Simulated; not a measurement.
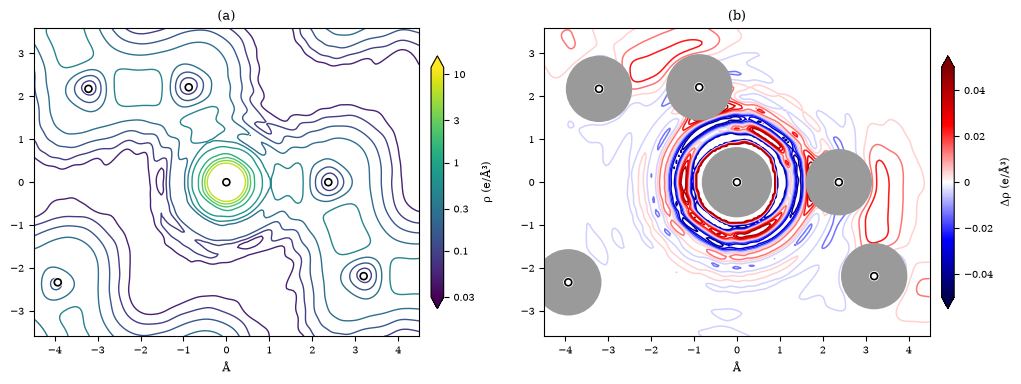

A point defect in Si7Ge, in a 64-site supercell (relaxed): (a) valence pseudo-density and (b) its difference from the perfect crystal, on a plane through the defect site (centre) and two of its neighbours; periodic copies of the defect may show near the edges. Circles mark nuclei; grey discs cover the cores in (b).

Host space group P-43m; k mesh 1×1×1 (Γ alone, too coarse to place levels well against the band edges), Gaussian smearing of 0.05 eV; spin-polarised. The host cell comes from a database of computed structures, not from a measurement. The defect started at one place with small seeded moments; other sites and spin states weren't tried.

Theory: DFT PBE, scalar-relativistic, plane waves, PAW.

**Which defect is it: a silicon vacancy, Ga on a silicon site or a germanium vacancy?**

Ga on a silicon site: the site holds an atom whose density differs from that of its host twins. Counted by group (filled d shells left out), the cell holds 1 valence electron fewer than the perfect one, and no moment. The electron count is odd, yet no moment remains: both spins share partly filled bands (by smearing, or filled at some k-points only), which isn't shown to be the ground state.

Run times: 3.5 min (neutral defect) and 3.7 s (perfect supercell), on 8 threads of Intel(R) Xeon(R) Platinum 8259CL CPU @ 2.50GHz (Skylake/Cascade Lake), with other jobs on the host.
